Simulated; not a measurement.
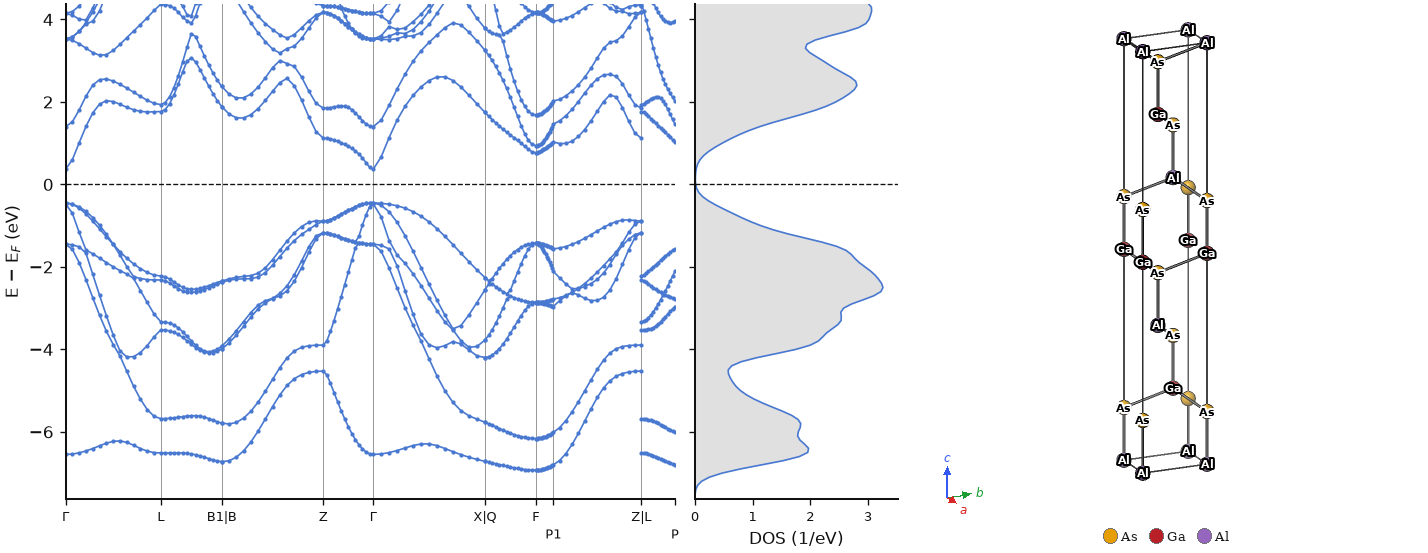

Band structure and density of states, beside the structure. Energies are counted from the Fermi level. The DOS curve is built from the levels of the k mesh with Gaussians 0.55 eV wide, which also blur the band edges; ripples of that width can come from the mesh.

This input was run:

```yaml
crystal:
  lattice:
    - [2.0056614335, 1.1579691685, 6.5458783057]
    - [-2.0056614335, 1.1579691685, 6.5458783057]
    - [0.0, -2.3159383371, 6.5458783057]
  atoms:
    - { symbol: As, position: [0.37473107, 0.37473107, 0.37473107] }
    - { symbol: As, position: [0.87515576, 0.87515576, 0.87515576] }
    - { symbol: Ga, position: [0.49987105, 0.49987105, 0.49987105] }
    - { symbol: Al, position: [0.00024112, 0.00024112, 0.00024112] }
hamiltonian:
  xc: pbesol
  pseudopotentials: { kind: paw }
kpoints:
  mp_grid: { grid: [8, 8, 8] }
  band_path:
    path:
      - [[0.0, 0.0, 0.0], [0.5, 0.0, 0.0], [0.5, 0.1875291921, -0.1875291921]]
      - [[0.8124708079, 0.5, 0.1875291921], [0.5, 0.5, 0.5], [0.0, 0.0, 0.0], [0.3437645961, 0.0, -0.3437645961]]
      - [[0.6562354039, 0.3437645961, 0.0], [0.5, 0.5, 0.0], [0.6562354039, 0.6562354039, 0.1875291921], [0.5, 0.5, 0.5]]
      - [[0.5, 0.0, 0.0], [0.8124708079, 0.3437645961, 0.3437645961]]
    npoints: 14
scf:
  occupations: { method: fermi_dirac, width: 0.05 }
  n_extra_bands: 10
output:
  forces: true
  stress: true
  eigenvalues: true
  fatbands: true
```

System: AlGaAs₂, space group R3m, 4 atoms in the primitive cell.

PBEsol, built-in PAW, no spin polarisation, no spin-orbit coupling, 8×8×8 k mesh, 420 eV cutoff, Fermi-Dirac smearing of 0.05 eV.

Metal, semiconductor or insulator, and what is the gap?

Answer. A semiconductor. The gap along this path is 0.81 eV and direct: both edges lie at Γ.

What are the direct gaps at F, Γ and P?

Answer. The direct gaps are 2.19 eV at F, 0.81 eV at Γ and 2.59 eV at P.

Spin-orbit coupling is left out, which matters for As. The PAW data sets were made with another functional. LDA, GGA and most meta-GGA functionals understate gaps. The cell comes from a database of computed structures, and whether it is the stable form of this composition wasn't checked. In reduced coordinates of the cell that was run, L is (0.5, 0, 0), B1 is (0.5, 0.188, −0.188), B is (0.812, 0.5, 0.188), Z is (0.5, 0.5, 0.5), X is (0.344, 0, −0.344), Q is (0.656, 0.344, 0), F is (0.5, 0.5, 0), P1 is (0.656, 0.656, 0.188) and P is (0.812, 0.344, 0.344).

Timing: a run of the PBEsol band structure behind this (4 atoms in its input) took 44 s of wall time on one thread of Intel Xeon at 2.3 GHz, with a peak memory of 0.51 GiB. Launch command: `dft run input.yaml --threads 1 --pin off --max-ram 3584MiB --backend cpu --events-out ev --progress --plain --runs-dir out`. The host was shared, so the time is rough. The program was a development build.
